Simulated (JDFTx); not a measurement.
**CsPbBr3: geometry relaxation (part 1 of 2)**

System: CsPbBr3 (Pm-3m, 5 atoms in the cell).
Method: Kohn-Sham DFT of a periodic cell, PBEsol, PseudoDojo-SR-PBEsol-0.4.1-standard, no spin polarisation (JDFTx 1.7.0 (patched build)).

The structure derives from an entry of the Crystallography Open Database.

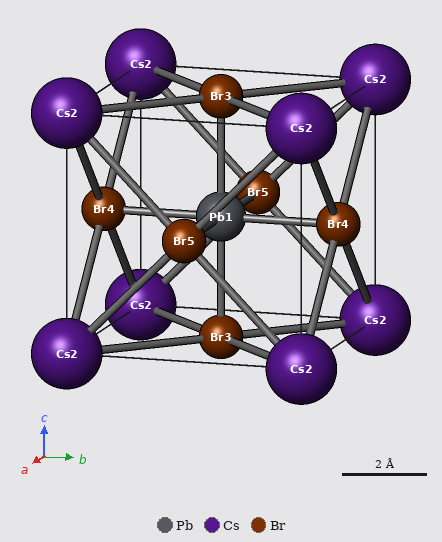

*The starting structure (ball-and-stick view of the cell of the calculation, seen slightly off an axis; atoms are numbered from 1 in the order of the input). An atom can appear more than once, as a periodic image.*

### Input
```
lattice Cubic 11.0926923516
coords-type Lattice
ion Pb     0.5000000000     0.5000000000     0.5000000000 1
ion Cs     0.0000000000     0.0000000000     0.0000000000 1
ion Br     0.5000000000     0.5000000000     0.0000000000 1
ion Br     0.5000000000     0.0000000000     0.5000000000 1
ion Br     0.0000000000     0.5000000000     0.5000000000 1

ion-species pseudo/Pb.upf
ion-species pseudo/Cs.upf
ion-species pseudo/Br.upf
elec-cutoff 28 224
elec-ex-corr gga-PBEsol
kpoint-folding 5 5 5
elec-smearing Fermi 0.0018374661
elec-n-bands 30
electronic-SCF nIterations 100 energyDiffThreshold 1e-09
electronic-minimize nIterations 30 energyDiffThreshold 1e-7
forces-output-coords Cartesian
lattice-minimize nIterations 40 energyDiffThreshold 1e-6

dump-name run.$VAR
dump End Ecomponents EigStats BandEigs Kpoints Forces Stress ElecDensity Dtot KEdensity
```

Hardware: 2 threads of Arm Neoverse V2, 24 GiB of memory available, shared host.

Launched with:
```bash
jdftx -c 2 -i CsPbBr3.in -o CsPbBr3.out
```

### Output
```
*************** JDFTx 1.7.0 (patched build) ***************

Input parsed successfully to the following command list (including defaults):
[... the input with its defaults ...]

---------- Setting up symmetries ----------

Found 48 point-group symmetries of the bravais lattice
Found 48 space-group symmetries with basis
Applied RMS atom displacement 0 bohrs to make symmetries exact.

---------- Initializing the Grid ----------
R =
[      11.0927            0            0  ]
[            0      11.0927            0  ]
[            0            0      11.0927  ]
unit cell volume = 1364.93
G =
[   0.566426          0          0  ]
[          0   0.566426          0  ]
[          0          0   0.566426  ]
Minimum fftbox size, Smin = [  76  76  76  ]
Chosen fftbox size, S = [  80  80  80  ]

---------- Initializing tighter grid for wavefunction operations ----------
R =
[      11.0927            0            0  ]
[            0      11.0927            0  ]
[            0            0      11.0927  ]
unit cell volume = 1364.93
G =
[   0.566426          0          0  ]
[          0   0.566426          0  ]
[          0          0   0.566426  ]
Minimum fftbox size, Smin = [  56  56  56  ]
Chosen fftbox size, S = [  56  56  56  ]

---------- Exchange Correlation functional ----------
Initalized PBEsol GGA exchange.
Initalized PBEsol GGA correlation.

---------- Setting up pseudopotentials ----------
Width of ionic core gaussian charges (only for fluid interactions / plotting) set to 0

Reading pseudopotential file 'pseudo/Pb.upf':
  'Pb' pseudopotential, 'PBESOL' functional
  Generated using ONCVPSP code by D. R. Hamann
  14 valence electrons, 3 orbitals, 6 projectors, 1001 radial grid points, with lMax = 2
    5D    l: 2   occupation: 10.0   eigenvalue: -0.777665
    6S    l: 0   occupation:  2.0   eigenvalue: -0.444510
    6P    l: 1   occupation:  2.0   eigenvalue: -0.129233
  Core radius for overlap checks: 2.30 bohrs.

Reading pseudopotential file 'pseudo/Cs.upf':
  'Cs' pseudopotential, 'PBESOL' functional
  Generated using ONCVPSP code by D. R. Hamann
  9 valence electrons, 3 orbitals, 8 projectors, 1001 radial grid points, with lMax = 3
    5S    l: 0   occupation:  2.0   eigenvalue: -0.984456
    5P    l: 1   occupation:  6.0   eigenvalue: -0.497784
    6S    l: 0   occupation:  1.0   eigenvalue: -0.076577
  WARNING: large normalization error in atomic orbital 2s (integral: 0.963582).
  Core radius for overlap checks: 2.04 bohrs.

Reading pseudopotential file 'pseudo/Br.upf':
  'Br' pseudopotential, 'PBESOL' functional
  Generated using ONCVPSP code by D. R. Hamann
  7 valence electrons, 2 orbitals, 6 projectors, 1001 radial grid points, with lMax = 2
    4S    l: 0   occupation:  2.0   eigenvalue: -0.739906
    4P    l: 1   occupation:  5.0   eigenvalue: -0.288675
  Core radius for overlap checks: 1.88 bohrs.

Initialized 3 species with 5 total atoms.

Folded 1 k-points by 5x5x5 to 125 k-points.

---------- Setting up k-points, bands, fillings ----------
Reduced to 10 k-points under symmetry.
Computing the number of bands and number of electrons
Calculating initial fillings.
nElectrons:  44.000000   nBands: 30   nStates: 10

----- Setting up reduced wavefunction bases (one per k-point) -----
average nbasis = 9657.064 , ideal nbasis = 9659.218

---------- Setting up ewald sum ----------
Optimum gaussian width for ewald sums = 3.384169 bohr.
Real space sum over 729 unit cells with max indices [  4  4  4  ]
Reciprocal space sum over 2197 terms with max indices [  6  6  6  ]

---------- Allocating electronic variables ----------
Initializing wave functions:  linear combination of atomic orbitals
Note: number of bands (30) exceeds available atomic orbitals (26)
Pb pseudo-atom occupations:   s ( 2 )  p ( 2 )  d ( 10 )
Cs pseudo-atom occupations:   s ( 2 1 )  p ( 6 )
Br pseudo-atom occupations:   s ( 2 )  p ( 5 )
	FillingsUpdate:  mu: +0.178898978  nElectrons: 44.000000
LCAOMinimize: Iter:   0  F: -121.6007753777084304  |grad|_K:  2.953e-03  alpha:  1.000e+00
	FillingsUpdate:  mu: +0.180796578  nElectrons: 44.000000
LCAOMinimize: Iter:   1  F: -121.6277904226456457  |grad|_K:  2.085e-04  alpha:  5.821e-01  linmin: -2.372e-01  cgtest:  7.544e-01
LCAOMinimize: Encountered beta<0, resetting CG.
[... 6 lines of inner loops ...]
LCAOMinimize: Iter:   4  F: -121.6279317541004730  |grad|_K:  6.054e-07  alpha:  6.729e-01  linmin: -2.840e-05  cgtest:  2.600e-04
	FillingsUpdate:  mu: +0.180541774  nElectrons: 44.000000
LCAOMinimize: Iter:   5  F: -121.6279317553811410  |grad|_K:  1.528e-08  alpha:  7.763e-01  linmin:  4.326e-04  cgtest: -6.871e-03
LCAOMinimize: Converged (|Delta F|<1.000000e-06 for 2 iters).

--------- Lattice Minimization ---------

-------- Electronic minimization -----------
Will mix electronic density at each iteration.
	FillingsUpdate:  mu: +0.180541774  nElectrons: 44.000000
	FillingsUpdate:  mu: +0.166288400  nElectrons: 44.000000
SCF: Cycle:  0   F: -121.686946144936343   dF: -5.901e-02   |Residual|: 1.070e-01   |deigs|: 9.461e-02
	FillingsUpdate:  mu: +0.163513742  nElectrons: 44.000000
SCF: Cycle:  1   F: -121.704460485027269   dF: -1.751e-02   |Residual|: 3.970e-02   |deigs|: 1.490e-02
	FillingsUpdate:  mu: +0.162520964  nElectrons: 44.000000
SCF: Cycle:  2   F: -121.706891677814369   dF: -2.431e-03   |Residual|: 9.164e-03   |deigs|: 5.406e-03
	FillingsUpdate:  mu: +0.162497493  nElectrons: 44.000000
SCF: Cycle:  3   F: -121.706933245276161   dF: -4.157e-05   |Residual|: 2.501e-03   |deigs|: 1.035e-03
	FillingsUpdate:  mu: +0.162135410  nElectrons: 44.000000
SCF: Cycle:  4   F: -121.706950521462986   dF: -1.728e-05   |Residual|: 1.530e-03   |deigs|: 6.172e-04
	FillingsUpdate:  mu: +0.161906904  nElectrons: 44.000000
SCF: Cycle:  5   F: -121.706955855551655   dF: -5.334e-06   |Residual|: 3.959e-04   |deigs|: 2.907e-04
	FillingsUpdate:  mu: +0.161780801  nElectrons: 44.000000
SCF: Cycle:  6   F: -121.706958291457454   dF: -2.436e-06   |Residual|: 1.738e-04   |deigs|: 1.529e-04
	FillingsUpdate:  mu: +0.161729083  nElectrons: 44.000000
SCF: Cycle:  7   F: -121.706960313701188   dF: -2.022e-06   |Residual|: 1.365e-04   |deigs|: 5.135e-04
	FillingsUpdate:  mu: +0.161713179  nElectrons: 44.000000
SCF: Cycle:  8   F: -121.706961294922110   dF: -9.812e-07   |Residual|: 3.150e-05   |deigs|: 1.685e-04
	FillingsUpdate:  mu: +0.161705029  nElectrons: 44.000000
SCF: Cycle:  9   F: -121.706962380838647   dF: -1.086e-06   |Residual|: 1.483e-05   |deigs|: 1.075e-04
	FillingsUpdate:  mu: +0.161701743  nElectrons: 44.000000
SCF: Cycle: 10   F: -121.706962837850682   dF: -4.570e-07   |Residual|: 8.033e-06   |deigs|: 3.672e-05
	FillingsUpdate:  mu: +0.161700458  nElectrons: 44.000000
SCF: Cycle: 11   F: -121.706963366948997   dF: -5.291e-07   |Residual|: 8.035e-06   |deigs|: 4.879e-05
	FillingsUpdate:  mu: +0.161699924  nElectrons: 44.000000
SCF: Cycle: 12   F: -121.706963582261807   dF: -2.153e-07   |Residual|: 6.061e-06   |deigs|: 2.008e-05
	FillingsUpdate:  mu: +0.161699025  nElectrons: 44.000000
SCF: Cycle: 13   F: -121.706963831054054   dF: -2.488e-07   |Residual|: 4.924e-06   |deigs|: 1.902e-05
	FillingsUpdate:  mu: +0.161698641  nElectrons: 44.000000
SCF: Cycle: 14   F: -121.706963938232590   dF: -1.072e-07   |Residual|: 3.288e-06   |deigs|: 1.287e-05
	FillingsUpdate:  mu: +0.161697480  nElectrons: 44.000000
SCF: Cycle: 15   F: -121.706964058025477   dF: -1.198e-07   |Residual|: 1.677e-06   |deigs|: 1.966e-05
	FillingsUpdate:  mu: +0.161697816  nElectrons: 44.000000
SCF: Cycle: 16   F: -121.706964118052682   dF: -6.003e-08   |Residual|: 2.531e-06   |deigs|: 9.648e-06
	FillingsUpdate:  mu: +0.161697414  nElectrons: 44.000000
SCF: Cycle: 17   F: -121.706964171650881   dF: -5.360e-08   |Residual|: 1.854e-06   |deigs|: 7.695e-06
	FillingsUpdate:  mu: +0.161696687  nElectrons: 44.000000
SCF: Cycle: 18   F: -121.706964204846287   dF: -3.320e-08   |Residual|: 1.786e-06   |deigs|: 7.257e-06
	FillingsUpdate:  mu: +0.161696859  nElectrons: 44.000000
SCF: Cycle: 19   F: -121.706964239837163   dF: -3.499e-08   |Residual|: 1.479e-06   |deigs|: 2.457e-05
	FillingsUpdate:  mu: +0.161696725  nElectrons: 44.000000
SCF: Cycle: 20   F: -121.706964257073054   dF: -1.724e-08   |Residual|: 1.365e-06   |deigs|: 1.805e-05
	FillingsUpdate:  mu: +0.161696796  nElectrons: 44.000000
SCF: Cycle: 21   F: -121.706964279579722   dF: -2.251e-08   |Residual|: 1.910e-06   |deigs|: 1.947e-05
	FillingsUpdate:  mu: +0.161696863  nElectrons: 44.000000
SCF: Cycle: 22   F: -121.706964288442066   dF: -8.862e-09   |Residual|: 1.935e-06   |deigs|: 1.136e-05
	FillingsUpdate:  mu: +0.161696507  nElectrons: 44.000000
SCF: Cycle: 23   F: -121.706964300546588   dF: -1.210e-08   |Residual|: 1.204e-06   |deigs|: 2.028e-05
	FillingsUpdate:  mu: +0.161696466  nElectrons: 44.000000
SCF: Cycle: 24   F: -121.706964305094857   dF: -4.548e-09   |Residual|: 1.200e-06   |deigs|: 1.251e-05
	FillingsUpdate:  mu: +0.161696511  nElectrons: 44.000000
SCF: Cycle: 25   F: -121.706964310933074   dF: -5.838e-09   |Residual|: 1.701e-06   |deigs|: 2.301e-05
	FillingsUpdate:  mu: +0.161696500  nElectrons: 44.000000
SCF: Cycle: 26   F: -121.706964313398771   dF: -2.466e-09   |Residual|: 1.763e-06   |deigs|: 1.408e-05
	FillingsUpdate:  mu: +0.161696427  nElectrons: 44.000000
SCF: Cycle: 27   F: -121.706964316775554   dF: -3.377e-09   |Residual|: 1.748e-06   |deigs|: 3.185e-05
	FillingsUpdate:  mu: +0.161696397  nElectrons: 44.000000
SCF: Cycle: 28   F: -121.706964318114757   dF: -1.339e-09   |Residual|: 1.794e-06   |deigs|: 2.277e-05
	FillingsUpdate:  mu: +0.161696452  nElectrons: 44.000000
SCF: Cycle: 29   F: -121.706964319823527   dF: -1.709e-09   |Residual|: 2.077e-06   |deigs|: 3.156e-05
	FillingsUpdate:  mu: +0.161696337  nElectrons: 44.000000
SCF: Cycle: 30   F: -121.706964320584291   dF: -7.608e-10   |Residual|: 1.780e-06   |deigs|: 1.914e-05
	FillingsUpdate:  mu: +0.161696358  nElectrons: 44.000000
SCF: Cycle: 31   F: -121.706964321589652   dF: -1.005e-09   |Residual|: 1.955e-06   |deigs|: 3.610e-05
	FillingsUpdate:  mu: +0.161696085  nElectrons: 44.000000
SCF: Cycle: 32   F: -121.706964322024248   dF: -4.346e-10   |Residual|: 1.148e-06   |deigs|: 2.503e-05
	FillingsUpdate:  mu: +0.161695908  nElectrons: 44.000000
SCF: Cycle: 33   F: -121.706964322614866   dF: -5.906e-10   |Residual|: 7.356e-07   |deigs|: 3.681e-05
SCF: Converged (|Delta E|<1.000000e-09 for 2 iters).

Setting wave functions to eigenvectors of Hamiltonian
# Lattice vectors:
R =
[      11.0927            0            0  ]
[            0      11.0927            0  ]
[            0            0      11.0927  ]
unit cell volume = 1364.93

# Strain tensor in Cartesian coordinates:
[            0            0            0  ]
[            0            0            0  ]
[            0            0            0  ]

# Stress tensor in Cartesian coordinates [Eh/a0^3]:
[  7.09539e-07            0            0  ]
[            0  7.09539e-07            0  ]
[            0            0  7.09539e-07  ]

# Ionic positions in lattice coordinates:
ion Pb   0.500000000000000   0.500000000000000   0.500000000000000 1
ion Cs   0.000000000000000   0.000000000000000   0.000000000000000 1
ion Br   0.500000000000000   0.500000000000000   0.000000000000000 1
ion Br   0.500000000000000   0.000000000000000   0.500000000000000 1
ion Br   0.000000000000000   0.500000000000000   0.500000000000000 1

# Forces in Cartesian coordinates:
force Pb  -0.000000000000000   0.000000000000000  -0.000000000000000 1
force Cs  -0.000000000000000  -0.000000000000000  -0.000000000000000 1
force Br   0.000000000000000   0.000000000000000   0.000000000000000 1
force Br   0.000000000000000   0.000000000000000   0.000000000000000 1
force Br   0.000000000000000   0.000000000000000  -0.000000000000000 1
```
